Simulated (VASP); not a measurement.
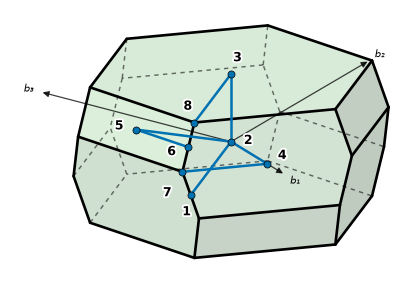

For MgZnO2, a cell listed in the Materials Project, as set up for an electronic-structure calculation: the first Brillouin zone of a rhombohedral lattice (hR; extended symbol hR1) is drawn with its special points numbered. The drawing is computed from the coordinates (standard cell, symmetry found to 0.002 Å).

a = 3.044 Å, b = 3.044 Å, c = 14.839 Å, α = 90.00°, β = 90.00°, γ = 120.00°.

Labels and path follow the convention of Hinuma et al. (2017), as computed by seekpath; the arrows show the directions of the reciprocal primitive vectors b₁, b₂, b₃, in which coordinates are given.

**Give the label and coordinates of each numbered point.**

```json
{"no.": "1", "label": "S₀", "coordinates": "(0.344, −0.344, 0)"}
{"no.": "2", "label": "Γ", "coordinates": "(0, 0, 0)"}
{"no.": "3", "label": "T", "coordinates": "(1/2, 1/2, 1/2)"}
{"no.": "4", "label": "L", "coordinates": "(1/2, 0, 0)"}
{"no.": "5", "label": "F", "coordinates": "(1/2, 0, 1/2)"}
{"no.": "6", "label": "S₂", "coordinates": "(0.656, 0, 0.344)"}
{"no.": "7", "label": "H₀", "coordinates": "(1/2, −0.188, 0.188)"}
{"no.": "8", "label": "H₂", "coordinates": "(0.812, 0.188, 1/2)"}
```

Time and hardware: the PBE single point behind this (4 atoms in its input) took 6.3 min of wall time on one MPI rank of AMD EPYC 7R43 (Zen 3). The command was `mpirun -np 1 vasp_std > vasp.out`. The host was shared, so the time is rough.
